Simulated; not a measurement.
System: SiC, space group P6_3mc (No. 186).

The given structure:
```xyz
4
Lattice="3.0920 0.0000 0.0000 -1.5460 2.6777 0.0000 0.0000 0.0000 5.0743" Properties=species:S:1:pos:R:3 pbc="T T T"
Si    0.0000    1.7852    0.0232
Si    1.5460    0.8926    2.5604
C     0.0000    1.7852    1.9304
C     1.5460    0.8926    4.4675
```

Calculation: static Raman activity and infrared intensity of zone-centre phonons of an insulator with atoms at rest in the given cell, summed over the level, zero field, imaginary frequencies are negative; plane waves with PAW datasets. Level: PBE, no spin polarisation.

wave cutoff 420 eV; k mesh 12×12×6; occupations fixed; pressure 0 GPa.

Describe the result: the infrared and Raman spectrum of the zone-centre phonons.

The strongest infrared line is at 778.2 cm⁻¹, followed by 749.5 (58 % of it). The strongest Raman line is at 749.5 cm⁻¹, followed by 742.6 (37 % of it) and 778.2 (28 % of it). Two levels are active in both spectra, which rules out an inversion centre.

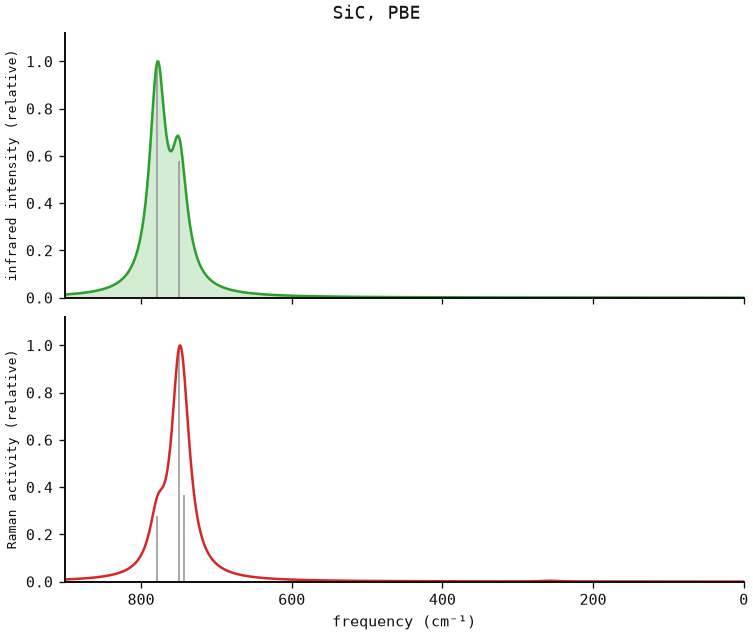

Lines are broadened by Lorentzians of 26 cm⁻¹ full width; each panel is scaled to its strongest line. These are zero-field (TO) frequencies; inactive modes don't show.

Time and hardware: the PBE phonon run behind this took 10 min of wall time on one thread of Intel Xeon Platinum 8259CL (Skylake/Cascade Lake), with a peak memory of 1.7 GiB. Command: `dft run input.yaml --threads 1 --pin off --max-ram 3072MiB --backend cpu --events-out ev --progress --plain --runs-dir out`. The host was shared, so the time is rough. The program was a development build.
